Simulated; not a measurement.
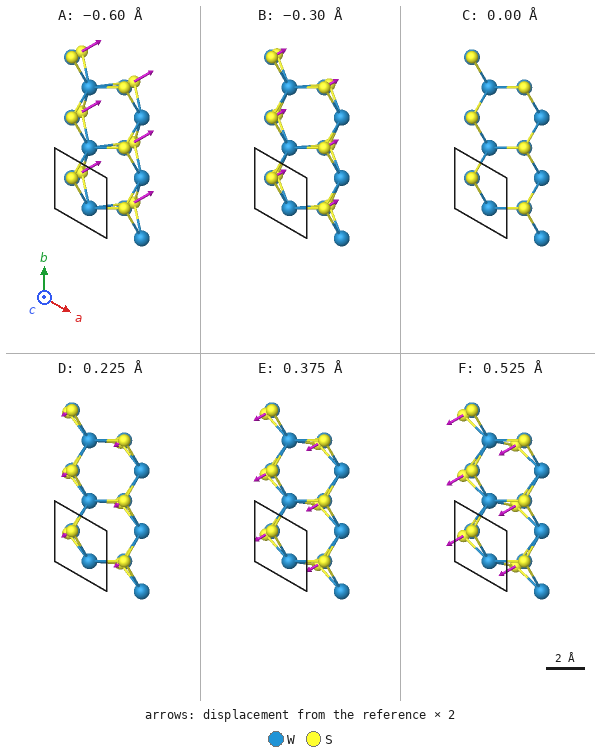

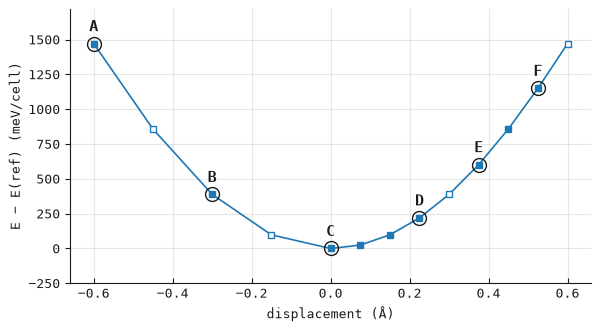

Solid WS2 (P6_3/mmc): an S atom (one in each cell of 6 atoms) is moved towards the nearest copy of atom 3 (S) at 3.180 Å, all else fixed. The lettered frames are marked on the plot. Hollow markers are points alike by symmetry, not computed again. A ball-and-stick model of the cell of the calculation, repeated 2 × 3 × 1 with one cell outlined, seen along the c axis. Purple arrows: displacements from the reference.

Level of theory: DFT PBEsol, scalar-relativistic, plane waves, PAW. Settings: plane-wave cutoff 420 eV; k-point mesh 12 × 12 × 4; occupations gaussian; smearing width 0.05 eV; no spin polarisation. Energies (free energies at the smearing named) are counted from the cell as listed in its source, which wasn't relaxed.

What does the scan show?

Answer. The lowest computed point lies at the displacement 0.00 Å (0 meV/cell). The end points stand at 1472 meV/cell (−0.60 Å) and 1472 meV/cell (0.60 Å). The curvature at zero is about 8.7 eV/Å². The well is symmetric. At the highest point the shortest interatomic distance is 2.11 Å, against 2.45 Å in the reference. The distortion takes the space group from P6_3/mmc to P1.

The computed points:

| displacement (Å) | E − E(ref) (meV/cell) |
| --- | --- |
| −0.600 | 1472 |
| −0.450 | 858 |
| −0.300 | 388 |
| −0.150 | 98 |
| 0.000 | 0 |
| 0.075 | 25 |
| 0.150 | 98 |
| 0.225 | 220 |
| 0.300 | 388 |
| 0.375 | 602 |
| 0.450 | 858 |
| 0.525 | 1150 |
| 0.600 | 1472 |

Points that are alike by symmetry were computed once.

Limits of the set-up: layers or molecules are held without a dispersion correction, so any spacing between them is unreliable.

Run times: 9 of the runs behind this (PBEsol single point; inputs of 6 atoms) took 5 to 68 s of wall time each (median 44 s), on 2 threads of Arm Neoverse V2. Launch command: `dft run input.yaml --threads 2 --pin off --max-ram 5120MiB --backend cpu --events-out ev --progress --plain --runs-dir out`. The hosts were shared, so the times are rough. The program was a development build.
